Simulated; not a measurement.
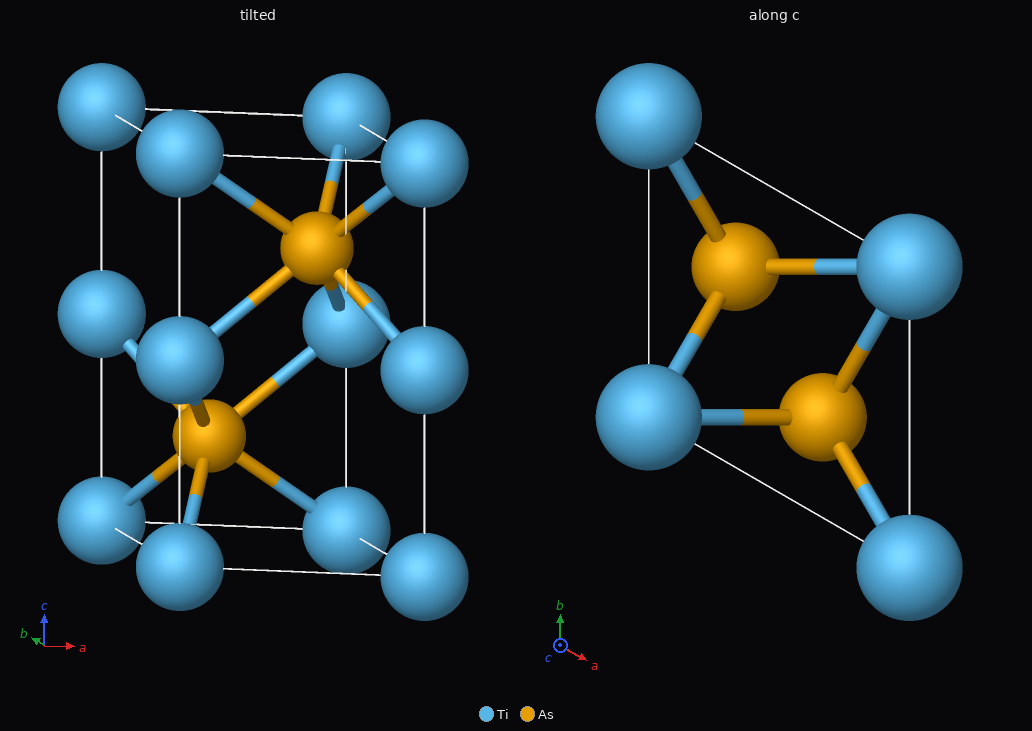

Ball-and-stick drawing of the structure, looking slightly off an axis and along the c axis. One conventional unit cell is framed, with atoms on its boundary repeated. Cell: a = 3.60 Å, b = 3.60 Å, c = 6.08 Å, α = 90.00°, β = 90.00°, γ = 120.00°.

The cell started as a structure listed in the Materials Project. Earlier steps of the study may have refined or changed the cell and positions. It went into a calculation with the program.

What is this?

Answer. The solid is TiAs. It belongs to space group P6_3/mmc (No. 194) and has a primitive hexagonal lattice. The structure type is nickel arsenide (NiAs) type. Content of the cell: 2 Ti, 2 As (Z = 2). About every Ti there are six As in an octahedral arrangement at about 2.6 Å. Each As atom has six Ti in a distorted trigonal prismatic arrangement at about 2.6 Å around it. Some metal-metal contacts may not be counted. The bonds build a three-dimensional framework.

The numbers come from DFT PBEsol, scalar-relativistic, plane waves, PAW, using E_cut = 420 eV, a 12×12×8 sampling of the Brillouin zone, Gaussian smearing of 0.1 eV, no spin polarisation.

What does the calculation say: metal or gapped?

Answer. No gap: in this calculation bands cross the Fermi level.

What does a Bader analysis give?

Answer. Ti +1.29 e; As -1.29 e.

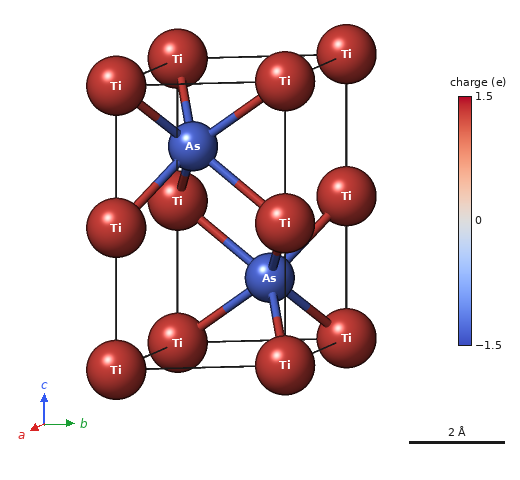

The atoms coloured by those charges. The run's cell of 4 atoms is drawn.

Is the geometry at rest?

Answer. Yes. All forces vanish to within 0.01 eV/Å. The pressure is 0.0 GPa, close to zero.

Cost: a run of the PBEsol single point behind this (4 atoms in its input) took 66 s of wall time on one thread of Intel Xeon Platinum 8488C (Sapphire Rapids), with a peak memory of 0.65 GiB. Launch command: `dft run input.yaml --threads 1 --pin off --max-ram 2560MiB --backend cpu --events-out ev --progress --plain --runs-dir out`. The host was shared with other jobs. The program was a development build.
